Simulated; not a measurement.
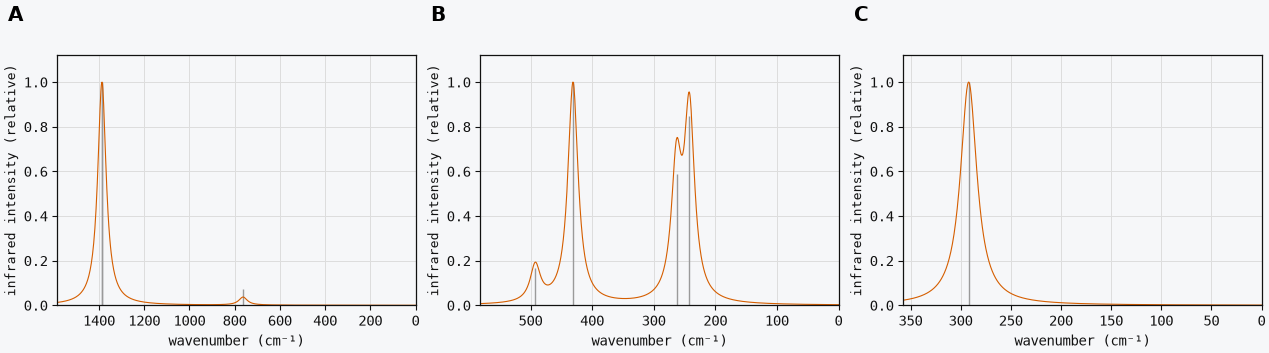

Each panel shows the infrared spectrum of the zone-centre phonons for one of these solids: BN, Fmm2 (No. 42), 8.8 Å³/atom; CaF₂, Fm-3m (No. 225), 12.3 Å³/atom; YOF, R-3m (No. 166), 12.5 Å³/atom.

How it was computed, with an electronic-structure code: infrared-active and silent optical phonons at the zone centre of an insulator with atoms at rest in the given cell, intensity summed over the level, zero macroscopic field, imaginary frequencies are negative; PAW. Level: LDA, no spin polarisation.

> Which panel belongs to which solid?

A is BN (strongest line at 1387.5, highest clear line at 1387.5 cm⁻¹); B is YOF (strongest line at 431.0, highest clear line at 492.2 cm⁻¹); C is CaF₂ (strongest line at 292.0, highest clear line at 292.0 cm⁻¹).

Time and hardware: 3 timed runs behind this (LDA phonon) needed 21 to 51 s of wall time each, on 1 to 2 threads of AMD EPYC 9R45 (Zen 5) or Intel Xeon Platinum 8375C (Ice Lake). The hosts were shared, so the times are rough. The program was a development build.
